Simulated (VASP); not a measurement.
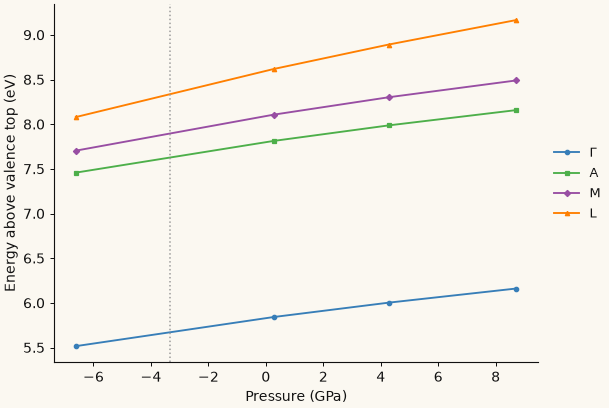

Lowest conduction level at each named k point, counted from the valence-band top at K. One run is left out (dotted line).

System: SiO2, space group P3_221, 9 atoms in the cell. The cell is scaled at fixed shape and fractional positions. At 12.58 Å³/atom, a = 4.914 Å, c = 5.416 Å (hexagonal axes). Level of theory: PBE with D3(BJ) dispersion, VASP PAW PBE potentials, release 64 (Si, O), no spin polarisation, no spin-orbit coupling, 6×6×4 k mesh, 520 eV cutoff, Gaussian smearing of 0.02 eV; code VASP.

| pressure | Γ (eV) | A (eV) | M (eV) | L (eV) | volume (Å³/atom) |
| --- | --- | --- | --- | --- | --- |
| −6.6 GPa | 5.52 | 7.46 | 7.70 | 8.08 | 13.09 |
| 0.3 GPa | 5.84 | 7.81 | 8.11 | 8.62 | 12.58 |
| 4.3 GPa | 6.00 | 7.99 | 8.30 | 8.89 | 12.33 |
| 8.7 GPa | 6.16 | 8.16 | 8.49 | 9.17 | 12.08 |

> Estimate the values at −3.3 GPa.

Fits through the other points give 5.68 eV at Γ, 7.63 eV at A, 7.90 eV at M and 8.35 eV at L (parabolas). The run itself gives 5.68, 7.64, 7.91 and 8.35 eV, within 0.01 eV of the estimates.

> Which of these conduction levels is lowest, and does that change?

The lowest is the one at Γ, over the whole range, so among these points the gap stays indirect.

LDA, GGA and most meta-GGA functionals understate gaps.

Timing: 5 timed runs behind this (PBE+D3(BJ) equation of state; inputs of 9 atoms) needed 15 to 21 s of wall time each (median 19 s), on 4 MPI ranks of Intel Xeon Platinum 8488C (Sapphire Rapids). Launch command: `mpirun -np 4 vasp_std > vasp.out`. The hosts were shared with other jobs, which can slow a run.
